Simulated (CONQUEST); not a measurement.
**Single-point calculation, with input and output: I (part 1 of 2)**

I (Fmmm, 4 atoms in the cell), computed with Kohn-Sham DFT of a periodic cell, BP86, PseudoDojo NC PBE, no spin polarisation (CONQUEST 1.3).

The structure derives from a Materials Project entry. The geometry was changed: volume scaled by 1.04.

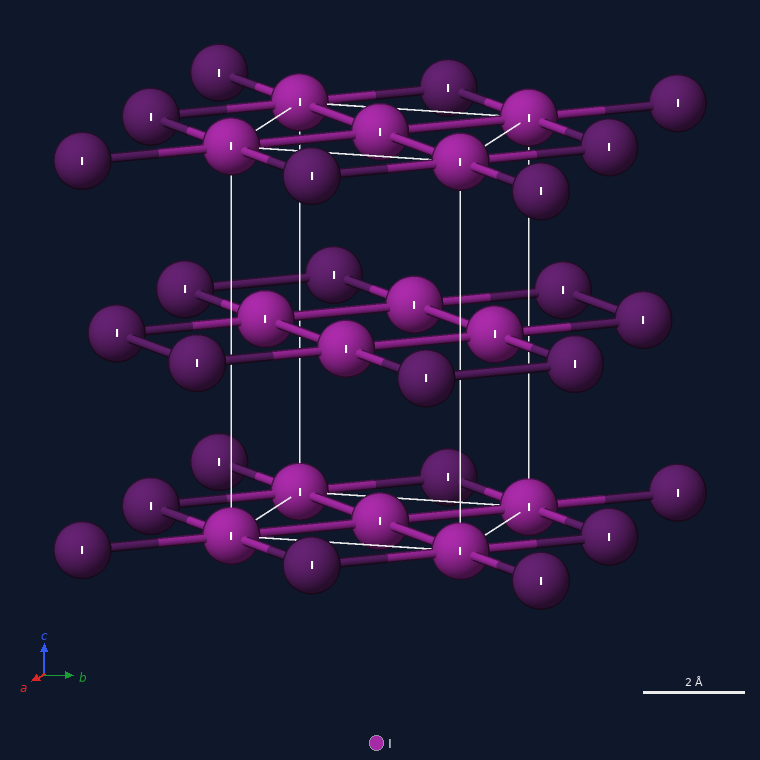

Fig. 1: The input geometry (ball-and-stick view of the cell of the calculation, seen slightly off an axis; neighbours outside the cell are drawn fainter). Near neighbours in the crystal (not all of them lie inside the picture): I has 4 I at 3.27 Å.

Input file
```
IO.Title I
IO.Coordinates coords.dat
IO.FractionalAtomicCoords F
IO.Iprint 2
IO.Iprint_init 1
General.NumberOfSpecies 1
General.PseudopotentialType hamann
General.FunctionalType -106132
General.DifferentFunctional T
AtomMove.TypeOfRun static
AtomMove.FullStress T
Grid.GridCutoff 100
DM.SolutionMethod ordern
DM.L_range 18
DM.LVariations 60
minE.LTolerance 1e-6
minE.SCTolerance 1e-5
SC.MaxIters 100
IO.AtomChargeOutput T
SC.LateStageReset 2
General.NeutralAtom F
IO.DumpChargeDensity T
IO.DumpTotPot T
%block ChemicalSpeciesLabel
1 126.900 I
%endblock
```

Command:
```bash
Conquest
```

What the program printed
```
Simulation cell dimensions:     8.3945 a0 x     9.0583 a0 x    14.9715 a0

      Atomic coordinates (a0)
         Atom         X         Y         Z  Species
            1    0.0000    0.0000    0.0000        1
            2    0.0000    4.5292    7.4858        1
            3    4.1973    0.0000    7.4858        1
            4    4.1973    4.5292    0.0000        1
        This calculation includes non-local pseudopotentials,
         with a maximum core radius of      6.50326912

    Job title: I
    Job to be run: static calculation

    Ground state search:
      Support functions represented with PAO basis
      1:1 PAO to SF mapping
      Non-spin-polarised electrons
      Solving for the K matrix using order N with LNV

    Integration grid size:     40 x   48 x   72

    Integration grid spacing:  0.210 a0 x 0.189 a0 x 0.208 a0

    Number of species:  1
    --------------------------------------------------------
    |   #  mass (au)  Charge (e)  SF Rad (a0)  NSF  Label  |
    --------------------------------------------------------
    |   1    126.900       7.000        6.716    4  I      |
    --------------------------------------------------------
          SCF tolerance:                 0.00001000
          SCF iterations:               100
          O(N) tolerance:                0.00000100
          O(N) iterations:               60

          Density Matrix range  = 18.0000 a0
    LibXC version:  6. 2. 2
    Using the GGA functional Becke 88
    Using the GGA functional Perdew 86

           radial cut-off to be used is taken to be max PAO cut-off radius for this species:    6.503269

           greatest ang. mom. for making density from PAOs:  1
    Minimum blocs/proc is     2160. Maximum blocs/proc is     2160

         edge lengths of orthorhombic supercell:    8.394519    9.058328   14.971511 a.u.

         set_ewald: cartesian components of real-cell primitive translations vectors:

         vector no:  1:    8.394519    0.000000    0.000000
         vector no:  2:    0.000000    9.058328    0.000000
         vector no:  3:    0.000000    0.000000   14.971511

         volume of real-space cell:        1138.438308

         const_zeta_0:  0.142859067326E+01 const_zeta_1:  0.285718134653E+01
         const_phi_0:  0.506130867210E+01 const_phi_1:  0.506130867210E+01
         total charge:  0.280000000000E+02 mean-square charge:  0.490000000000E+02
         mean number density:  0.351358520989E-02 mean interparticle distance:  0.408056499935E+01

         cartesian components of reciprocal-space primitive vectors:

         basis vector no:  1:    0.748487    0.000000    0.000000
         basis vector no:  2:    0.000000    0.693636    0.000000
         basis vector no:  3:    0.000000    0.000000    0.419676

         radius of sphere inscribed in real-space cell:    4.197260

         no. of atoms in cell:    4

         lower bound on inter-particle separation:    4.197260

         run_mode:  0
 Ewald gamma:  0.457400746571E-01
 Ewald real_space cutoff distance:  0.236654294395E+02
 Ewald recip-space cutoff wavevector:  0.216491701871E+01

         set_ewald: Ewald Gaussian self-energy: -0.236499142045E+02 Ewald net-charge energy: -0.236499142045E+02

         integer limits for recip-space covering set:    2    3    5

         nos of partitions in cell edges:    2    2    4

         partition cell vectors:

         partition cell vector no:    1       4.197260    0.000000    0.000000
         partition cell vector no:    2       0.000000    4.529164    0.000000
         partition cell vector no:    3       0.000000    0.000000    3.742878

         diameter of sphere circumscribed round partition cell:    7.220765

        +++ ng_cover:      3528
        +++ ncoverx, y, z:      14      14      18
        +++ nspanlx, y, z:       6       6       7
        +++ nx_origin, y, z:       1       1       1
    set_atom_dens: In set_atomic_density, electrons :      28.000000000000
    InvS: starting loop
    InvS: Iter:   1   omega:      0.87987 deltaomega:      0.87987 R:      0.23450
    InvS: Iter:   2   omega:      0.77748 deltaomega:     -0.10239 R:      0.22044
    InvS: Iter:   3   omega:      0.61442 deltaomega:     -0.16306 R:      0.19596
    InvS: Iter:   4   omega:      0.40046 deltaomega:     -0.21395 R:      0.15821
    InvS: Iter:   5   omega:      0.19387 deltaomega:     -0.20660 R:      0.11008
    InvS: Iter:   6   omega:      0.06183 deltaomega:     -0.13204 R:      0.06216
    InvS: Iter:   7   omega:      0.01050 deltaomega:     -0.05133 R:      0.02561
    InvS: Iter:   8   omega:      0.00053 deltaomega:     -0.00997 R:      0.00575
    InvS: Iter:   9   omega:      0.00007 deltaomega:     -0.00046 R:      0.00213
    InvS: Iter:  10   omega:      0.00008 deltaomega:      0.00000 R:      0.00219
    InvS: truncation error reached after  10 iterations

         ++++++ Ewald real-space energy:  0.514648193445E+01

         Ewald total energy: -0.418553344921E+02
    new_SC_potl: Starting.  Tolerance:  0.10000E-04

    PulayMixSC: Starting Pulay mixing, A_up =  0.500 A_dn =  0.500
    PulayMixSC: Spin non-polarised calculation.

    FindDM: tol:    0.0000010000  number of L iterations:    60
    InitMcW: electrons:       28.00 orbitals:       32.00
    InitMcW: SX is           15.991544
    InitMcW: SX/no is         0.999472
    InitMcW: mubar, lambda for spin = 1 are:        -0.261827        9.980533
    McWMin: iteration   1 energy for spin 1       -3.955711 Ha mid-point:         0.768891
    McWMin: rounding error found, spin:   1        0.768891       -3.955711        0.793227       -3.944481
    McWMin: after   2 iterations, energy is        -7.888962 Ha

    earlyDM: starting
    earlyDM: iteration:   1 Energy:        -7.746309 Ha Residual:     0.393871E+00
    earlyDM: dE        -0.005512 Ha linearity:         0.009859
    earlyDM: iteration:   2 Energy:        -7.751853 Ha Residual:     0.381766E+00
    earlyDM: transition to lateDM after   2 iterations
    lateDM:  iteration:   1 Energy:        -7.751853 Ha Residual:     0.120976E+00
    lateDM: R2 is     0.340177E+00
    lateDM: Residual before electron gradient correction:     0.182715E+00
    lateDM: New residual:     0.278791E-01
    lateDM:  iteration:   2 Energy:        -7.861367 Ha Residual:     0.278791E-01
    lateDM: R2 is     0.163279E+00
    lateDM: Residual before electron gradient correction:     0.109037E+00
    lateDM: New residual:     0.167664E-01
    lateDM:  iteration:   3 Energy:        -7.973656 Ha Residual:     0.167664E-01
    lateDM: R2 is     0.123638E+00
    lateDM: Residual before electron gradient correction:     0.577601E-01
    lateDM: New residual:     0.631049E-02
    lateDM:  iteration:   4 Energy:        -8.044986 Ha Residual:     0.631049E-02
    lateDM: R2 is     0.754798E-01
    lateDM: Residual before electron gradient correction:     0.376548E-01
    lateDM: New residual:     0.258832E-02
    lateDM:  iteration:   5 Energy:        -8.069476 Ha Residual:     0.258832E-02
    lateDM: R2 is     0.474206E-01
    lateDM: Residual before electron gradient correction:     0.304677E-01
    lateDM: New residual:     0.119008E-02
    lateDM:  iteration:   6 Energy:        -8.077152 Ha Residual:     0.119008E-02
    lateDM: R2 is     0.326294E-01
    lateDM: Residual before electron gradient correction:     0.262266E-01
    lateDM: New residual:     0.554418E-03
    lateDM:  iteration:   7 Energy:        -8.081643 Ha Residual:     0.554418E-03
    lateDM: R2 is     0.220800E-01
    lateDM: Residual before electron gradient correction:     0.241690E-01
    lateDM: New residual:     0.277593E-03
    lateDM:  iteration:   8 Energy:        -8.083793 Ha Residual:     0.277593E-03
    lateDM: R2 is     0.160041E-01
    lateDM: Residual before electron gradient correction:     0.230708E-01
    lateDM: New residual:     0.123262E-03
    lateDM:  iteration:   9 Energy:        -8.085345 Ha Residual:     0.123262E-03
    lateDM: R2 is     0.107220E-01
    lateDM: Residual before electron gradient correction:     0.225993E-01
    lateDM: New residual:     0.844014E-04
    lateDM:  iteration:  10 Energy:        -8.085902 Ha Residual:     0.844014E-04
    lateDM: R2 is     0.891437E-02
    lateDM: Residual before electron gradient correction:     0.219973E-01
    lateDM: New residual:     0.568936E-04
    lateDM:  iteration:  11 Energy:        -8.086440 Ha Residual:     0.568936E-04
    lateDM: R2 is     0.735953E-02
    lateDM: Residual before electron gradient correction:     0.214046E-01
    lateDM: New residual:     0.428150E-04
    lateDM:  iteration:  12 Energy:        -8.086821 Ha Residual:     0.428150E-04
    lateDM: R2 is     0.645248E-02
    lateDM: Residual before electron gradient correction:     0.202723E-01
    lateDM: New residual:     0.304430E-04
    lateDM:  iteration:  13 Energy:        -8.087375 Ha Residual:     0.304430E-04
    lateDM: R2 is     0.538742E-02
    lateDM: Residual before electron gradient correction:     0.196178E-01
    lateDM: New residual:     0.247093E-04
    lateDM:  iteration:  14 Energy:        -8.087654 Ha Residual:     0.247093E-04
    lateDM: R2 is     0.489748E-02
    lateDM: Residual before electron gradient correction:     0.189265E-01
    lateDM: New residual:     0.200391E-04
    lateDM:  iteration:  15 Energy:        -8.087963 Ha Residual:     0.200391E-04
    lateDM: R2 is     0.440064E-02
    lateDM: Residual before electron gradient correction:     0.181581E-01
    lateDM: New residual:     0.156330E-04
    lateDM:  iteration:  16 Energy:        -8.088303 Ha Residual:     0.156330E-04
    lateDM: R2 is     0.391789E-02
    lateDM: Residual before electron gradient correction:     0.178109E-01
    lateDM: New residual:     0.141858E-04
    lateDM:  iteration:  17 Energy:        -8.088465 Ha Residual:     0.141858E-04
    lateDM: R2 is     0.373199E-02
    lateDM: Residual before electron gradient correction:     0.172759E-01
    lateDM: New residual:     0.121690E-04
    lateDM:  iteration:  18 Energy:        -8.088733 Ha Residual:     0.121690E-04
    lateDM: R2 is     0.346286E-02
    lateDM: Residual before electron gradient correction:     0.168766E-01
    lateDM: New residual:     0.106874E-04
    lateDM:  iteration:  19 Energy:        -8.088965 Ha Residual:     0.106874E-04
    lateDM: R2 is     0.323474E-02
    lateDM: Residual before electron gradient correction:     0.165976E-01
    lateDM: New residual:     0.921037E-05
    lateDM:  iteration:  20 Energy:        -8.089191 Ha Residual:     0.921037E-05
    lateDM: R2 is     0.300508E-02
    lateDM: Residual before electron gradient correction:     0.165124E-01
    lateDM: New residual:     0.780027E-05
    lateDM:  iteration:  21 Energy:        -8.089389 Ha Residual:     0.780027E-05
    lateDM: R2 is     0.276396E-02
    lateDM: Residual before electron gradient correction:     0.165958E-01
    lateDM: New residual:     0.654177E-05
    lateDM:  iteration:  22 Energy:        -8.089551 Ha Residual:     0.654177E-05
    lateDM: R2 is     0.253258E-02
    lateDM: Residual before electron gradient correction:     0.167018E-01
    lateDM: New residual:     0.588371E-05
    lateDM:  iteration:  23 Energy:        -8.089638 Ha Residual:     0.588371E-05
    lateDM: R2 is     0.241004E-02
    lateDM: Residual before electron gradient correction:     0.168886E-01
    lateDM: New residual:     0.516029E-05
    lateDM:  iteration:  24 Energy:        -8.089752 Ha Residual:     0.516029E-05
    lateDM: R2 is     0.225830E-02
    lateDM: Residual before electron gradient correction:     0.170739E-01
    lateDM: New residual:     0.471553E-05
    lateDM:  iteration:  25 Energy:        -8.089834 Ha Residual:     0.471553E-05
    lateDM: R2 is     0.215581E-02
    lateDM: Residual before electron gradient correction:     0.173642E-01
    lateDM: New residual:     0.422506E-05
    lateDM:  iteration:  26 Energy:        -8.089928 Ha Residual:     0.422506E-05
```
